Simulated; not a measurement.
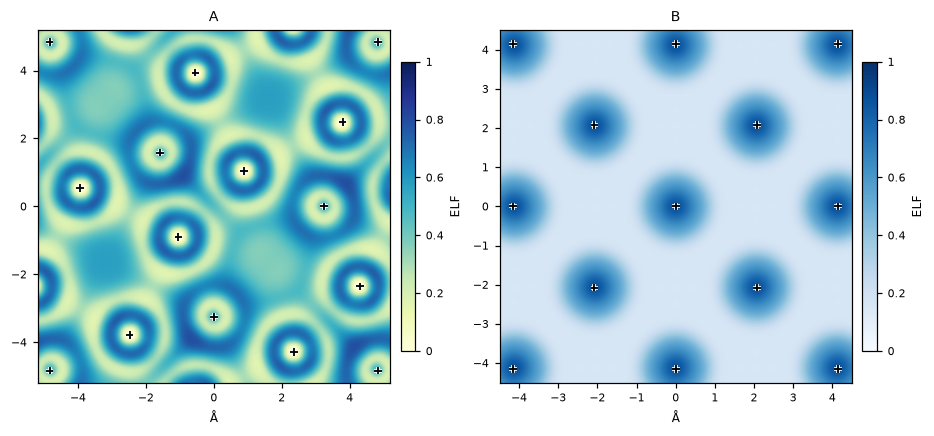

The ELF of 2 systems, each on a plane through atoms (crosses mark nuclei in the plane).

These are results of DFT PBE, scalar-relativistic, plane waves, PAW, not measurements.

System 1: Ag, the (001) plane of the conventional cell. Space group Fm-3m; a generated structure, not necessarily the stable one; computed without spin polarisation.

```
Ag
1.0
     4.14776    0.00000    0.00000
     0.00000    4.14776    0.00000
     0.00000    0.00000    4.14776
Ag
4
Direct
  0.00000 0.00000 0.00000
  0.50000 0.50000 0.00000
  0.50000 0.00000 0.50000
  0.00000 0.50000 0.50000
```

System 2: Si₃W₅, the (001) plane of the conventional cell. Space group I4/mcm; a cell that goes back to a database of computed crystals (as listed there, or changed since), not necessarily the ambient phase.

```yaml
crystal:
  lattice:
    - [9.67192, 0.00000, 0.00000]
    - [0.00000, 9.67192, 0.00000]
    - [0.00000, 0.00000, 4.97445]
  atoms:
    - { symbol: Si, position: [0.00000, 0.00000, 0.75000] }
    - { symbol: Si, position: [0.50000, 0.50000, 0.25000] }
    - { symbol: Si, position: [0.00000, 0.00000, 0.25000] }
    - { symbol: Si, position: [0.50000, 0.50000, 0.75000] }
    - { symbol: Si, position: [0.33201, 0.16799, 0.00000] }
    - { symbol: Si, position: [0.83201, 0.66799, 0.50000] }
    - { symbol: Si, position: [0.16799, 0.66799, 0.00000] }
    - { symbol: Si, position: [0.66799, 0.16799, 0.50000] }
    - { symbol: Si, position: [0.83201, 0.33201, 0.00000] }
    - { symbol: Si, position: [0.33201, 0.83201, 0.50000] }
    - { symbol: Si, position: [0.16799, 0.33201, 0.50000] }
    - { symbol: Si, position: [0.66799, 0.83201, 0.00000] }
    - { symbol: W, position: [0.42466, 0.27610, 0.50000] }
    - { symbol: W, position: [0.92466, 0.77610, 0.00000] }
    - { symbol: W, position: [0.07534, 0.22390, 0.00000] }
    - { symbol: W, position: [0.57534, 0.72390, 0.50000] }
    - { symbol: W, position: [0.00000, 0.50000, 0.25000] }
    - { symbol: W, position: [0.50000, 0.00000, 0.75000] }
    - { symbol: W, position: [0.50000, 0.00000, 0.25000] }
    - { symbol: W, position: [0.00000, 0.50000, 0.75000] }
    - { symbol: W, position: [0.22390, 0.92466, 0.00000] }
    - { symbol: W, position: [0.72390, 0.42466, 0.50000] }
    - { symbol: W, position: [0.77610, 0.07534, 0.00000] }
    - { symbol: W, position: [0.27610, 0.57534, 0.50000] }
    - { symbol: W, position: [0.42466, 0.72390, 0.00000] }
    - { symbol: W, position: [0.92466, 0.22390, 0.50000] }
    - { symbol: W, position: [0.22390, 0.07534, 0.50000] }
    - { symbol: W, position: [0.72390, 0.57534, 0.00000] }
    - { symbol: W, position: [0.27610, 0.42466, 0.00000] }
    - { symbol: W, position: [0.77610, 0.92466, 0.50000] }
    - { symbol: W, position: [0.57534, 0.27610, 0.00000] }
    - { symbol: W, position: [0.07534, 0.77610, 0.50000] }
```

Which map belongs to which system?

Answer. Panel A is system 2, Si₃W₅: the plane holds Si and W. Si–W (2.54 Å): the ELF peaks at about 0.75 in the valence shell of Si, 0.9 Å from its nucleus, and is about 0.45 at the midpoint. Panel B is system 1, Ag: the plane holds Ag. Ag–Ag (2.93 Å): the ELF is about 0.15 at the midpoint (no localised pair shows between them).

Time and hardware: of two timed runs behind this (PBE cell relaxation), the shorter took 17 s of wall time and the longer 2.7 min, on 4 threads of AMD EPYC 7R43 (Zen 3) or Intel Xeon Platinum 8259CL (Skylake/Cascade Lake). Launch command of the longer: `dft run input.yaml --threads 4 --pin off --max-ram 10240MiB --backend cpu --events-out ev --progress --plain --runs-dir out`. The hosts were shared, and the program was a development build.
